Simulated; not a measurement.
**Two runs on Ba**

System: Ba (1 atom in the cell).
Method of the first run: DFT, LDA, all-electron LAPW, scalar-relativistic, no spin polarisation.

The structure derives from an entry of the Crystallography Open Database. Text and figures count atoms from 1; the logs count them from 0 in places.

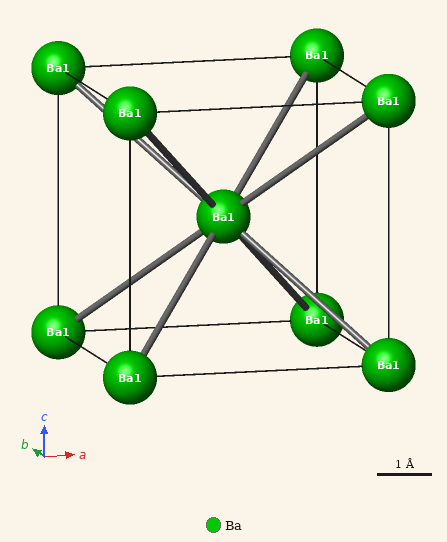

**Figure 1.** The structure as given in the input (ball-and-stick view of the cell 2 times as large as that of the calculation, set on its symmetry axes, seen slightly off an axis; atoms are numbered from 1 in the order of the input). Near neighbours in the crystal (not all of them lie inside the picture): Ba has 8 Ba at 4.33 Å.

### The input, the first run
```yaml
crystal:
  lattice:
    - [-2.5, 2.5, 2.5]
    - [2.5, -2.5, 2.5]
    - [2.5, 2.5, -2.5]
  atoms:
    - { symbol: Ba, position: [0.0, 0.0, 0.0] }
kpoints:
  mp_grid: { grid: [10, 10, 10] }
  band_path:
    path:
      - [0.0, 0.0, 0.0]
      - [0.5, -0.5, 0.5]
      - [0.0, 0.0, 0.5]
      - [0.0, 0.0, 0.0]
      - [0.25, 0.25, 0.25]
      - [0.5, -0.5, 0.5]
      - [0.25, 0.25, 0.25]
      - [0.0, 0.0, 0.5]
    npoints: 5
scf:
  occupations: { method: fermi_dirac, width: 0.05 }
hamiltonian:
  xc: lda
  pseudopotentials: { kind: all_electron, lapw: { basis_error: 0.0005 } }
output:
  forces: true
  stress: true
  eigenvalues: true
```

Launched with:
```bash
dft run input.yaml --threads 1 --pin off --max-ram 2048MiB --backend cpu --events-out ev --progress --plain --runs-dir out
```

Hardware: 1 thread of Intel Xeon @ 2.90GHz (Ice Lake), 32 GiB of memory available, shared host.

### Output, shortened to warnings, some set-up lines, iterations and results (the first run)
```
Basis set: ecut = 81.46548460960207 eV, 87 PW (Γ), exchange–correlation at level 2
Symmetry: 48 space group operations
k-points: 47 of 1000
Initial density: superposition of atomic densities (chi_scale 0.1, normalization cell)
[...]
SCF iter   1: F=—  HF=-221202.471060 eV  |F-HF|=—  |Δ(HF+E_count)|=         —  Δρ=1.89e-3  dr2=3.00e-3  ethr=1.49e-5  ⟨swp⟩=6.7  Hψ=5287  notcnv=0
SCF iter   2: F=—  HF=-221202.471079 eV  |F-HF|=—  |Δ(HF+E_count)|=   1.96e-5  Δρ=1.40e-3  dr2=1.76e-3  ethr=1.49e-5  ⟨swp⟩=2.0  Hψ=2178  notcnv=0
SCF iter   3: F=—  HF=-221202.472003 eV  |F-HF|=—  |Δ(HF+E_count)|=   9.24e-4  Δρ=6.00e-4  dr2=3.85e-4  ethr=8.82e-6  ⟨swp⟩=2.3  Hψ=2192  notcnv=0
SCF iter   4: F=—  HF=-221202.472090 eV  |F-HF|=—  |Δ(HF+E_count)|=   8.62e-5  Δρ=2.51e-4  dr2=7.69e-5  ethr=1.92e-6  ⟨swp⟩=2.0  Hψ=2178  notcnv=0
SCF iter   5: F=—  HF=-221202.472097 eV  |F-HF|=—  |Δ(HF+E_count)|=   7.42e-6  Δρ=6.14e-5  dr2=6.09e-6  ethr=3.04e-8  ⟨swp⟩=2.0  Hψ=3537  notcnv=0
SCF iter   6: F=—  HF=-221202.472097 eV  |F-HF|=—  |Δ(HF+E_count)|=   4.11e-7  Δρ=3.09e-5  dr2=1.44e-6  ethr=3.04e-8  ⟨swp⟩=2.0  Hψ=2179  notcnv=0
SCF iter   7: F=-221202.472098 eV  HF=-221202.472098 eV  |F-HF|=3.09e-8  |Δ(HF+E_count)|=   2.94e-7  Δρ=5.42e-6  dr2=3.34e-8  ethr=7.18e-9  ⟨swp⟩=2.0  Hψ=2179  notcnv=0
SCF 1 converged in 7 iterations: F = -221202.472098 eV  dr2 = 3.34e-8
NSCF: frozen V_eff on 36 k-points
SCF converged after 7 iterations
Free energy (F): -221202.472098 eV
Harris-Foulkes:  -221202.472098 eV  (|F-HF|=3.09e-8)
Internal energy: -221202.460910 eV  (E = F + TS)
E sigma→0 (E₀):  -221202.466504 eV
Entropy (-TS):   -0.011187 eV (-11.187 meV/atom)
Fermi energy:    7.500223 eV
--- Per-component energies (eV) ---
  E_band       = -838.904133
  E_kinetic    = 235634.636602
  E_xc         = -5220.631287
  E_electrostatic = -451616.466225  (all electrons and nuclei)
  E_smearing   = -0.011187  (= −TS)
  E_closure    = 0.000000  (closes the sum)
  E_atoms      = -221200.265002  (free atoms, spherical and without spin; not in F)
  Σ components = -221202.472098   (vs F -221202.472098, Δ=0.00e0)
  Basis errors (estimates in eV, not in F): energy 1.7e-4 per atom: plane waves 1.6e-4 (8.2e-5 summed), levels above the bands 5.4e-29, relativity 4.6e-10, radial functions 1.3e-5, core shells 3.6e-7; eigenvalues (radial functions only) 4.8e-7; not estimated: angular momenta, meshes, grids; target …
--- Forces (eV/Å), atoms counted from 1 ---
  atom   1  Ba    -0.00000000     0.00000000    -0.00000000
  max |Σ_I F_I| component: 2.47e-31 eV/Å
--- Stress (GPa, compression-positive) ---
       -1.234968      -0.000000      -0.000000
       -0.000000      -1.234968      -0.000000
       -0.000000      -0.000000      -1.234968
  P = ⅓ Tr σ = -1.2350 GPa (-12.350 kbar)
```

For the second run the input was changed thus:
```diff
-  mp_grid: { grid: [10, 10, 10] }
+  mp_grid: { grid: [10, 10, 10], shift: [0.5, 0.5, 0.5] }
-  occupations: { method: fermi_dirac, width: 0.05 }
+  occupations: { method: tetrahedron_uncorrected }
+  n_extra_bands: 8
```

How does the second run compare with the first run?

The energy of the second run (smearing taken to zero) is 10.7 meV per atom higher, the joint effect of these numerical settings, which can't be told apart here. The number of SCF iterations is the same. The irreducible k-points go from 47 to 44.

### Output, shortened to warnings, some set-up lines, iterations and results (the second run)
```
Basis set: ecut = 81.46548460960207 eV, 87 PW (Γ), exchange–correlation at level 2
Symmetry: 48 space group operations
k-points: 44 of 1000
Initial density: superposition of atomic densities (chi_scale 0.1, normalization cell)
[...]
SCF iter   1: F=—  HF=-221202.454860 eV  |F-HF|=—  |Δ(HF+E_count)|=         —  Δρ=1.78e-3  dr2=2.67e-3  ethr=1.31e-5  ⟨swp⟩=3.8  Hψ=6044  notcnv=0
SCF iter   2: F=—  HF=-221202.454834 eV  |F-HF|=—  |Δ(HF+E_count)|=   2.66e-5  Δρ=1.32e-3  dr2=1.57e-3  ethr=1.31e-5  ⟨swp⟩=2.2  Hψ=2737  notcnv=0
SCF iter   3: F=—  HF=-221202.455679 eV  |F-HF|=—  |Δ(HF+E_count)|=   8.46e-4  Δρ=5.73e-4  dr2=3.52e-4  ethr=7.87e-6  ⟨swp⟩=2.1  Hψ=2739  notcnv=0
SCF iter   4: F=—  HF=-221202.455755 eV  |F-HF|=—  |Δ(HF+E_count)|=   7.60e-5  Δρ=2.45e-4  dr2=7.34e-5  ethr=1.76e-6  ⟨swp⟩=3.0  Hψ=2836  notcnv=0  defer=2
SCF iter   5: F=—  HF=-221202.455764 eV  |F-HF|=—  |Δ(HF+E_count)|=   8.29e-6  Δρ=5.88e-5  dr2=5.59e-6  ethr=2.79e-8  ⟨swp⟩=2.0  Hψ=4564  notcnv=0
SCF iter   6: F=—  HF=-221202.455764 eV  |F-HF|=—  |Δ(HF+E_count)|=   3.38e-7  Δρ=2.96e-5  dr2=1.31e-6  ethr=2.79e-8  ⟨swp⟩=2.0  Hψ=2730  notcnv=0
SCF iter   7: F=-221202.455764 eV  HF=-221202.455764 eV  |F-HF|=2.97e-8  |Δ(HF+E_count)|=   2.69e-7  Δρ=5.25e-6  dr2=3.18e-8  ethr=6.57e-9  ⟨swp⟩=2.0  Hψ=2728  notcnv=0
SCF 1 converged in 7 iterations: F = -221202.455764 eV  dr2 = 3.18e-8
NSCF: frozen V_eff on 36 k-points
SCF converged after 7 iterations
Free energy (F): -221202.455764 eV
Harris-Foulkes:  -221202.455764 eV  (|F-HF|=2.97e-8)
Internal energy: -221202.455764 eV  (E = F + TS)
E sigma→0 (E₀):  -221202.455764 eV
Entropy (-TS):   -0.000000 eV (-0.000 meV/atom)
Fermi energy:    7.481990 eV
--- Per-component energies (eV) ---
  E_band       = -838.874199
  E_kinetic    = 235634.720963
  E_xc         = -5220.632980
  E_electrostatic = -451616.543747  (all electrons and nuclei)
  E_smearing   = -0.000000  (= −TS)
  E_closure    = 0.000000  (closes the sum)
  E_atoms      = -221200.265002  (free atoms, spherical and without spin; not in F)
  Σ components = -221202.455764   (vs F -221202.455764, Δ=0.00e0)
  Basis errors (estimates in eV, not in F): energy 1.8e-4 per atom: plane waves 1.6e-4 (8.2e-5 summed), levels above the bands 0.0e0, relativity 1.2e-9, radial functions 1.9e-5, core shells 3.6e-7; eigenvalues (radial functions only) 9.0e-7; not estimated: angular momenta, meshes, grids; target …
--- Forces (eV/Å), atoms counted from 1 ---
  atom   1  Ba    -0.00000000     0.00000000     0.00000000
  max |Σ_I F_I| component: 1.48e-31 eV/Å
--- Stress (GPa, compression-positive) ---
       -1.165629      -0.000000       0.000000
       -0.000000      -1.165629       0.000000
        0.000000       0.000000      -1.165629
  P = ⅓ Tr σ = -1.1656 GPa (-11.656 kbar)
```

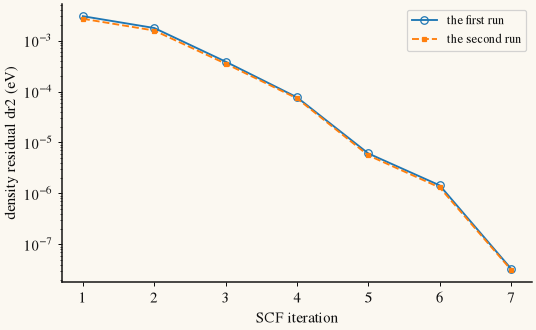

**Figure 2.** Convergence of the two runs: density residual dr2 against the SCF iteration. The first run takes 7 iterations in all, and the second run takes 7.

### The two runs side by side

```csv
quantity,the first run,the second run
outcome,converged,converged
free energy per atom (eV),−221202.4721,−221202.4558
"energy per atom, smearing taken to zero (eV)",−221202.4665,−221202.4558
pressure (GPa),−1.23,−1.17
largest force (eV/Å),0.000,0.000
SCF iterations,7,7
irreducible k-points,47,44
plane waves at Γ,87,87
wall time (shared host),3.6 s,3.8 s
```
